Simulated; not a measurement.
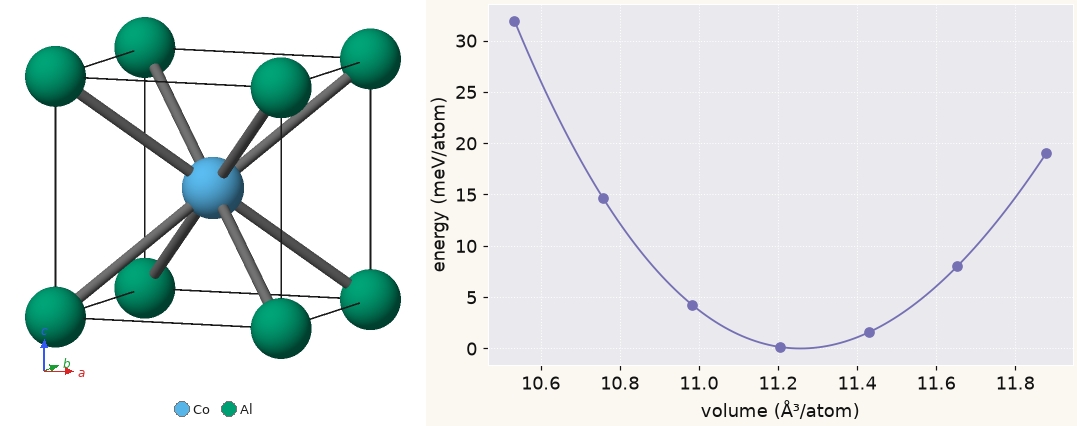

The picture above shows the energy against volume for AlCo, space group Pm-3m (No. 221). The conventional cell is drawn beside the plot.

The given structure:
```cif
data_structure
_symmetry_space_group_name_H-M 'P 1'
_symmetry_Int_Tables_number 1
_cell_length_a 2.8194
_cell_length_b 2.8194
_cell_length_c 2.8194
_cell_angle_alpha 90.000
_cell_angle_beta 90.000
_cell_angle_gamma 90.000
_cell_volume 22.41
loop_
_atom_site_label
_atom_site_type_symbol
_atom_site_fract_x
_atom_site_fract_y
_atom_site_fract_z
_atom_site_occupancy
Co1 Co 0.50000 0.50000 0.50000 1
Al1 Al 0.00000 0.00000 0.00000 1
```

Computed with an electronic-structure code: plane-wave DFT, collinear spins; energies at scaled volumes of the given cell, shape and fractions fixed, counted from the fit's minimum, third-order Birch-Murnaghan fit. Level: r2SCAN, collinear spin.

- k mesh: 9×9×9
- occupations: Fermi–Dirac
- smearing width: 0.05 eV
- potentials: built-in PAW
- wave cutoff: 500 eV
- density cutoff: 2000 eV

This calculation gives: equilibrium volume 11.26 Å³/atom and bulk modulus 196 GPa.

Now the level changes from r2SCAN to LDA. The second calculation uses wave cutoff 420.0 eV. How do these quantities change?

The equilibrium volume falls from 11.26 to 10.90 Å³/atom (−3.2 %) and the bulk modulus rises from 196 to 208 GPa (+6.1 %).

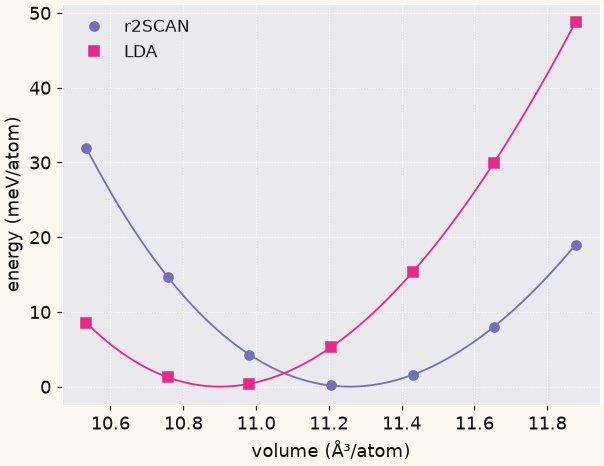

The two results together.

For r2SCAN, limits of the calculation: state may lie high.

V0 and the bulk modulus come from third-order Birch–Murnaghan fits.

Wall time of the runs with 2 atoms in the input: LDA single point (7 runs), 2 to 3.8 s each on one thread; r2SCAN single point (7 runs), 7.5 to 12 s each on 2 threads; LDA equation of state, 18 s on one thread; r2SCAN equation of state, 67 s on 2 threads. They ran on AMD EPYC (Zen 3) or Intel Xeon at 2.3 GHz. Each time covers all that its run computed. The hosts were shared, so the times are rough. The program was a development build.
